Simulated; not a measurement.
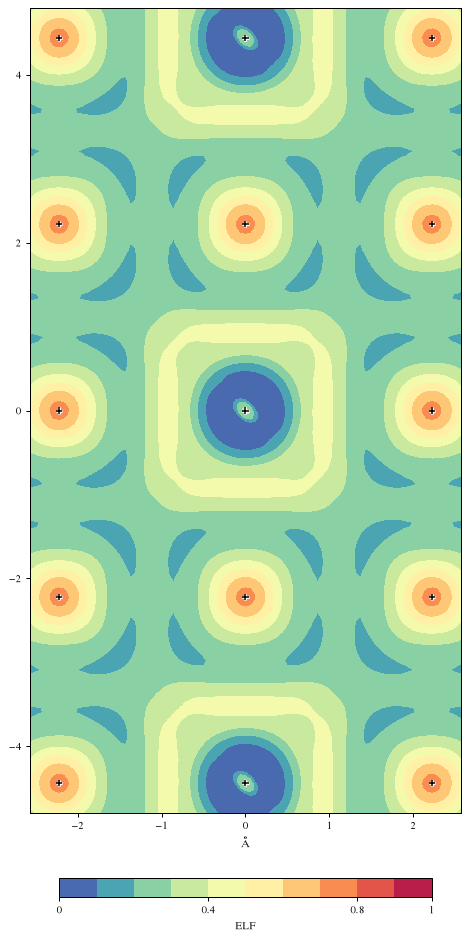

The electron localisation function on a plane through atoms (crosses mark nuclei in the plane).

Computed with DFT PBEsol, scalar-relativistic, plane waves, PAW.

Candidates:
A. Au, a = 4.08 Å, b = 4.08 Å, c = 4.08 Å, α = 90.00°, β = 90.00°, γ = 90.00°. Space group Fm-3m; computed without spin polarisation.
B. Ge, a = 2.77 Å, b = 5.04 Å, c = 2.64 Å, α = 90.00°, β = 90.00°, γ = 90.00°. Space group Cmmm; a cell that goes back to a database of computed crystals (as listed there, or changed since), not necessarily the ambient phase.
C. Ni$_{3}$Ge, a = 4.44 Å, b = 4.44 Å, c = 4.44 Å, α = 90.00°, β = 90.00°, γ = 90.00°. Space group Im-3m; a cell that goes back to a database of computed crystals (as listed there, or changed since), not necessarily the ambient phase; computed pressure about 36 GPa in this cell; computed without spin polarisation.

**Which system is this?**

Candidate C: Ni$_{3}$Ge on the (001) plane of the conventional cell, which holds Ni and Ge. Ni–Ni (2.22 Å): the ELF is about 0.25 at the midpoint; no localised pair shows between them. Ni–Ge (2.22 Å): the ELF is about 0.35 at the midpoint.

Wall-clock times: PBEsol single point (4 atoms), 15 s on one thread; PBEsol cell relaxation (2 runs), 6.5 to 43 s each on 1 to 2 threads. They ran on various AMD EPYC, Arm Neoverse and Intel Xeon processors. This isn't a like-for-like benchmark. The hosts were shared, and the program was a development build.
